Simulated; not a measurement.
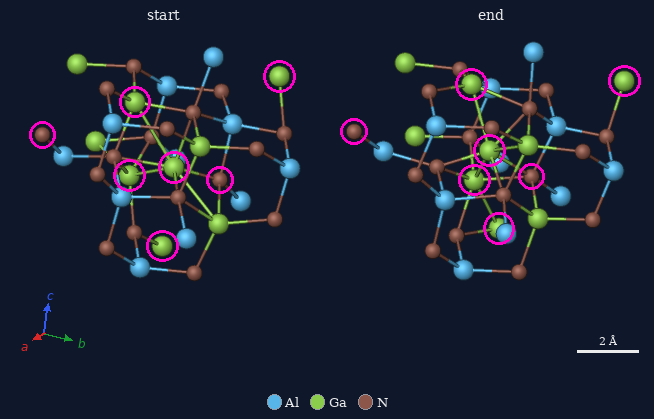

The two relaxed end points of a path for a defect cell of composition Al$_{4}$Ga$_{5}$N$_{8}$ (17 atoms in the cell). A ball-and-stick model of the atoms within 4.6 Å of the middle of the path, seen slightly off an axis. The atoms that move most are ringed. Bonds to atoms that aren't drawn are left out.

The calculation used an electronic-structure code, DFT PBE, scalar-relativistic, plane waves, PAW.

Input
```yaml
crystal:
  lattice:
    - [3.1682734759, 3.1682734759, -4.4631407588]
    - [-3.1682734759, 3.1682734759, 4.4631407588]
    - [3.1682734759, -3.1682734759, 4.4631407588]
  atoms:
    - { symbol: Al, position: [0.4995121216, 0.5303620603, 0.5278333382] }
    - { symbol: Al, position: [0.5038367731, -0.01304497, -0.0068875845] }
    - { symbol: Al, position: [0.0060424435, 0.0126366181, 0.5075040686] }
    - { symbol: Al, position: [-0.0471796251, 0.4925509858, -0.0186945193] }
    - { symbol: Ga, position: [0.5005362197, 0.5354924565, -0.0204273344] }
    - { symbol: Ga, position: [0.5004878784, -0.0172501671, 0.5134754816] }
    - { symbol: Ga, position: [-0.101050096, -0.1479552188, -0.0468672002] }
    - { symbol: Ga, position: [-0.0075846101, 0.5033039399, 0.4997886666] }
    - { symbol: "N", position: [0.2230099119, 0.3704152302, 0.610773098] }
    - { symbol: "N", position: [0.2832419649, 0.8536638286, 0.1352713488] }
    - { symbol: "N", position: [0.762219635, 0.8890746882, 0.6181860736] }
    - { symbol: "N", position: [0.7102438512, 0.3499791237, 0.12258294] }
    - { symbol: "N", position: [0.2652211621, 0.4437127682, 0.1514383421] }
    - { symbol: "N", position: [0.2445540952, 0.8795847698, 0.6310738753] }
    - { symbol: "N", position: [0.7691352546, 0.9087064648, 0.1524402003] }
    - { symbol: "N", position: [0.7063328271, 0.3614288058, 0.5925399619] }
    - { symbol: Ga, position: [0.3788346284, 0.2148312974, 0.1868406714] }
basis:
  ecutwfc: 420
  xc_grid: 2
kpoints:
  mp_grid: { grid: [3, 3, 3], shift: [0.0, 0.0, 0.0] }
hamiltonian:
  xc: pbe
scf:
  occupations: { method: gaussian, width: 0.02 }
output:
  forces: true
neb:
  images: 5
  f_tol: 0.05
  max_iterations: 70
  order_check: false
  final_atoms:
    - { symbol: Al, position: [0.5061573855, 0.5168817431, 0.51304497] }
    - { symbol: Al, position: [0.4974712779, -0.0308499387, -0.0303620603] }
    - { symbol: Al, position: [-0.0051325495, -0.0065941746, 0.4873633819] }
    - { symbol: Al, position: [-0.0112455051, 0.460269389, 0.0074490142] }
    - { symbol: Ga, position: [0.4964847267, 0.48911145, -0.0033039399] }
    - { symbol: Ga, position: [0.6010880186, 0.0469051227, 0.6479552188] }
    - { symbol: Ga, position: [-0.0559197909, -0.0349562368, -0.0354924565] }
    - { symbol: Ga, position: [0.0307256487, 0.5177380455, 0.5172501671] }
    - { symbol: "N", position: [0.2514891054, 0.3649693254, 0.6204152302] }
    - { symbol: "N", position: [0.2077255739, 0.8215083939, 0.0562872318] }
    - { symbol: "N", position: [0.7437337354, 0.8604287898, 0.5912935352] }
    - { symbol: "N", position: [0.7311111561, 0.3449040212, 0.1385711942] }
    - { symbol: "N", position: [0.2726038164, 0.3602647275, 0.1500208763] }
    - { symbol: "N", position: [0.2291113854, 0.8731449469, 0.6109253118] }
    - { symbol: "N", position: [0.7403578678, 0.8525946817, 0.1295847698] }
    - { symbol: "N", position: [0.7816075203, 0.4295781364, 0.6463361714] }
    - { symbol: Ga, position: [0.472009374, 0.164003331, 0.2851687026] }
```

Command:
```bash
dft run input.yaml --threads 4 --pin off --max-ram 10240MiB --backend cpu --events-out ev --progress --plain --runs-dir out
```

### What barrier does the band find between them, and by what path?

The barrier is about 0.54 eV in both directions, with image 3 at the top; the ends have the same energy. A Ga atom travels furthest, 0.81 Å from end to end, along [2 −1 2], on a straight line. It doesn't move alone: Ga (0.70 Å), Ga (0.61 Å), N (0.43 Å), N (0.55 Å) move with it. The band converged in 19 iterations. The largest component of the band force went from 1.2 to 0.039 eV/Å. The climbing image converged on the top of the path. Its curvatures weren't checked.

Energies of the converged images:

```
image  path (Å)  E (eV)
    0      0.00   0.000
    1      0.31   0.124
    2      0.62   0.394
    3      0.92   0.541
    4      1.34   0.397
    5      1.75   0.160
    6      2.16   0.000
```

The geometry at the top of the path:

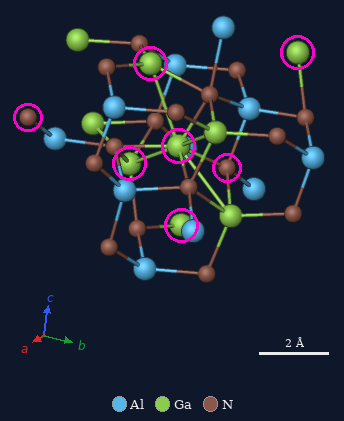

Limits of the set-up: the cell has an odd number of electrons but was run without spin polarisation; the periodic images lie only 6.3 Å apart, so the values are limited by the cell's size.

The run took 15 min on 4 threads of Intel(R) Xeon(R) Processor @ 2.50GHz (Skylake/Cascade Lake), with other jobs on the host, peak memory 1.5 GiB.
